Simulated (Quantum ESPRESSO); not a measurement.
**HgTe: 7 runs along one coordinate**

System: HgTe (Cmcm, 4 atoms in the cell).
Method: Kohn-Sham DFT of a periodic cell, PBEsol, GBRV 1.5 PBEsol, no spin polarisation (Quantum ESPRESSO 7.5).

The 7 runs differ only in the geometry, by an even scaling of the cell at fixed fractional positions. The structure derives from a Materials Project entry.

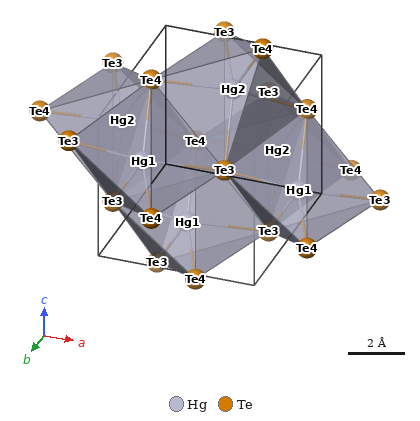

Figure 1. The structure of run 4 (polyhedral view of the cell 2 times as large as that of the calculation, set on its symmetry axes, seen at an oblique angle; polyhedra are completed across the faces of the cell; atoms are numbered from 1 in the order of the input). An atom can appear more than once, as a periodic image.

## Input of run 4
```
&CONTROL
  calculation = 'scf'
  prefix = 'pwscf'
  outdir = './tmp'
  pseudo_dir = './pseudo'
  tprnfor = .true.
  tstress = .true.
  disk_io = 'low'
/
&SYSTEM
  ibrav = 0
  celldm(1) = 8
  nat = 4
  ntyp = 2
  ecutwfc = 45
  ecutrho = 360
  nbnd = 26
  occupations = 'smearing'
  smearing = 'fd'
  degauss = 0.00367493
/
&ELECTRONS
  conv_thr = 8d-10
  electron_maxstep = 120
  mixing_beta = 0.5
/
ATOMIC_SPECIES
Hg   200.5920 hg_pbesol_v1.uspp.F.UPF
Te   127.6000 te_pbesol_v1.uspp.F.UPF
CELL_PARAMETERS alat
  0.7068799303766  -0.8189432879403   0.0000000000000
  0.7068799303766   0.8189432879403   0.0000000000000
  0.0000000000000   0.0000000000000   1.3696160946977
ATOMIC_POSITIONS crystal
Hg     0.6569500000    0.3430500000    0.2500000000
Hg     0.3430500000    0.6569500000    0.7500000000
Te     0.2151910000    0.7848090000    0.2500000000
Te     0.7848090000    0.2151910000    0.7500000000
K_POINTS automatic
6 6 5 0 0 0
```

## File pp_density.in of run 4
```
&INPUTPP
  prefix = 'pwscf'
  outdir = './tmp'
  filplot = 'density.dat'
  plot_num = 0
/
&PLOT
  nfile = 1
  filepp(1) = 'density.dat'
  iflag = 3
  output_format = 6
  fileout = 'density.cube'
/
```

## File pp_potential.in of run 4
```
&INPUTPP
  prefix = 'pwscf'
  outdir = './tmp'
  filplot = 'potential.dat'
  plot_num = 11
/
&PLOT
  nfile = 1
  filepp(1) = 'potential.dat'
  iflag = 3
  output_format = 6
  fileout = 'potential.cube'
/
```

Command:
```bash
OMP_NUM_THREADS=1 mpirun -n 2 pw.x -nk 2 -in pw.in > pw.out
OMP_NUM_THREADS=1 mpirun -n 1 pp.x -in pp_density.in > pp_density.out
OMP_NUM_THREADS=1 mpirun -n 1 pp.x -in pp_potential.in > pp_potential.out
```

Lattice vectors (Å) and fractional positions of run 4:
```
   2.992518   -3.466929    0.000000
   2.992518    3.466929    0.000000
   0.000000    0.000000    5.798157
Hg  0.656950  0.343050  0.250000
Hg  0.343050  0.656950  0.750000
Te  0.215191  0.784809  0.250000
Te  0.784809  0.215191  0.750000
```

Run 5 has the same physical settings and fractional positions; its lattice vectors (Å) are:
```
   3.012337   -3.489889    0.000000
   3.012337    3.489889    0.000000
   0.000000    0.000000    5.836557
```

## Results, with one run withheld

| run | volume per atom (Å³) | free energy per atom, from the lowest run given (meV) | pressure (GPa) |
| --- | --- | --- | --- |
| 1 | 28.273 | 0.00 | −0.53 |
| 2 | 28.874 | 4.00 | −1.58 |
| 3 | 29.476 | 11.69 | −2.50 |
| 4 | 30.077 | 22.59 | −3.30 |
| 5 | 30.679 | ? | ? |
| 6 | 31.281 | 52.36 | −4.59 |
| 7 | 31.882 | 70.54 | −5.10 |

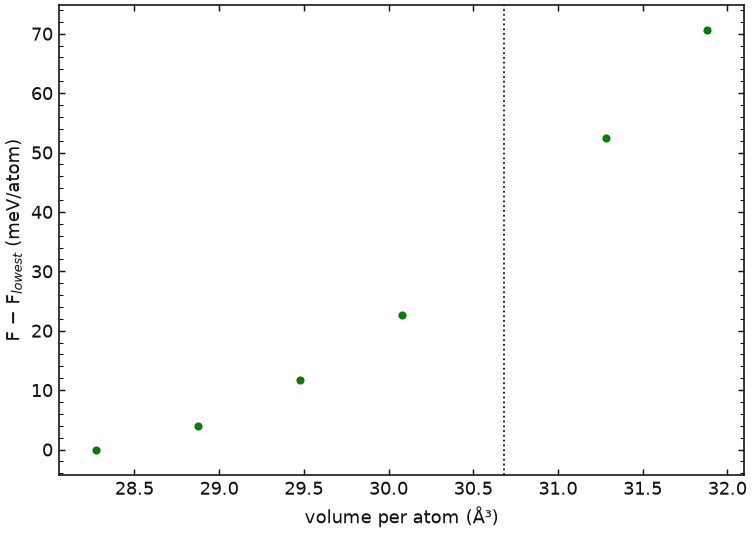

Figure 2. Free energy per atom of the runs given; the dotted line marks run 5.

What should run 5 give?

A cubic polynomial in V^(−2/3) (the Birch–Murnaghan form), fitted to the 6 runs given, misses them by at most 0.01 meV per atom. With x = V^(−2/3) − 0.10373 Å⁻², it reads F = 19.694 − 8396.2 x + 8.4561e+05 x² + 6.0364e+06 x³ (meV per atom). At run 5 it gives 36.26 meV per atom, and the run itself gives 36.27. The slope of the fit gives a pressure −dF/dV of −3.98 GPa there, and the run prints −3.99 GPa. The fit has no minimum inside this range.

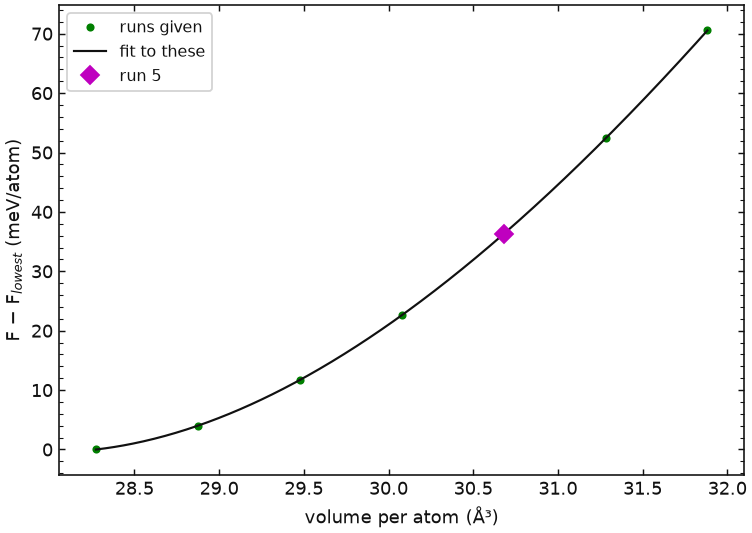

Figure 3. The fit and the withheld run.

## Some lines of the output (run 5)
```
[...]
     number of k points=    39  Fermi-Dirac smearing, width (Ry)=  0.0037
     total energy              =    -267.88221168 Ry
     total energy              =    -267.90808588 Ry
     total energy              =    -267.91260122 Ry
     total energy              =    -267.91275195 Ry
     total energy              =    -267.91278996 Ry
     total energy              =    -267.91279276 Ry
     total energy              =    -267.91279293 Ry
     total energy              =    -267.91279297 Ry
     the Fermi energy is     6.7956 ev
!    total energy              =    -267.91279297 Ry
     The total energy is F=E-TS. E is the sum of the following terms:
     Computing stress (Cartesian axis) and pressure
          total   stress  (Ry/bohr**3)                   (kbar)     P=      -39.88
```

Notes: Spin–orbit coupling is left out, which matters for Hg.

Cost: 7 timed runs behind this (PBEsol single point; inputs of 4 atoms) took 46 to 52 s of wall time each (median 49 s), on 2 MPI ranks of Arm Neoverse V1. The hosts were shared with other jobs.
